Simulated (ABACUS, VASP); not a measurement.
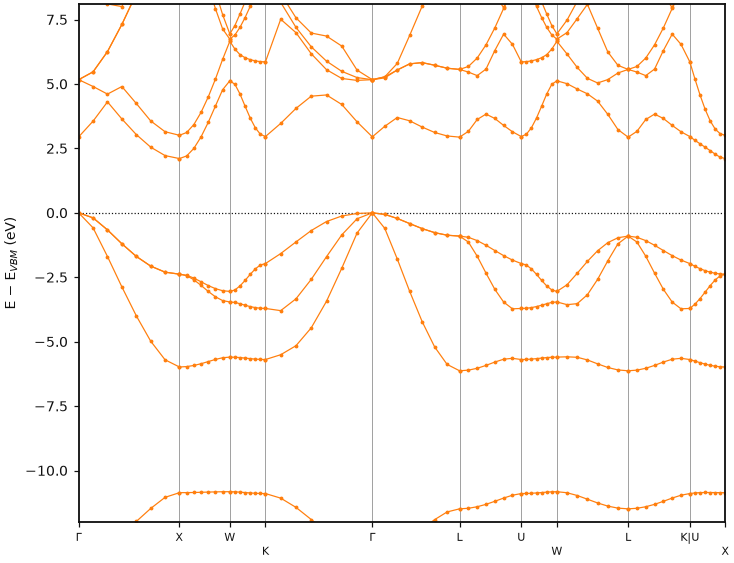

Band structure. Energies are counted from the top of the valence band.

Which system does the plot belong to?
A. fcc Cu, space group Fm-3m, 1 atom in the primitive cell (cubic a = 3.615 Å); rSCAN
B. rocksalt CdO, space group Fm-3m (No. 225), 2 atoms in the primitive cell (cubic a = 4.699 Å); PBE
C. zincblende AlAs, space group F-43m (No. 216), 2 atoms in the primitive cell (cubic a = 5.661 Å); HSE06

Answer. C. The bands leave a gap. The gap along this path is 2.10 eV and indirect, from the valence-band top at Γ to the conduction-band bottom at X; the smallest direct gap is 2.95 eV, at Γ. Three bands meet at the valence-band top at Γ: it is triply degenerate (spin aside). The top valence band spans 3.0 eV and the lowest conduction band 3.0 eV. A face-centred cubic lattice: the path Γ–X–W–K–Γ–L–U–W–L–K|U–X runs through the special points of its Brillouin zone.

Computed with VASP: HSE06, VASP PAW PBE potentials, release 64 (As, Al), no spin polarisation, no spin-orbit coupling, 6×6×6 k mesh, 520 eV cutoff.

The PAW data sets were made with another functional. Spin-orbit coupling is left out, which matters for As. The k mesh is thin for exact exchange. The cell was derived from a database entry in an earlier step, so it needn't be the measured one.

Wall times: rSCAN band structure in ABACUS, 6 s on 4 MPI ranks of Intel Xeon 6975P-C (Granite Rapids). The times give a sense of scale, and aren't a controlled comparison. The hosts were shared with other jobs.
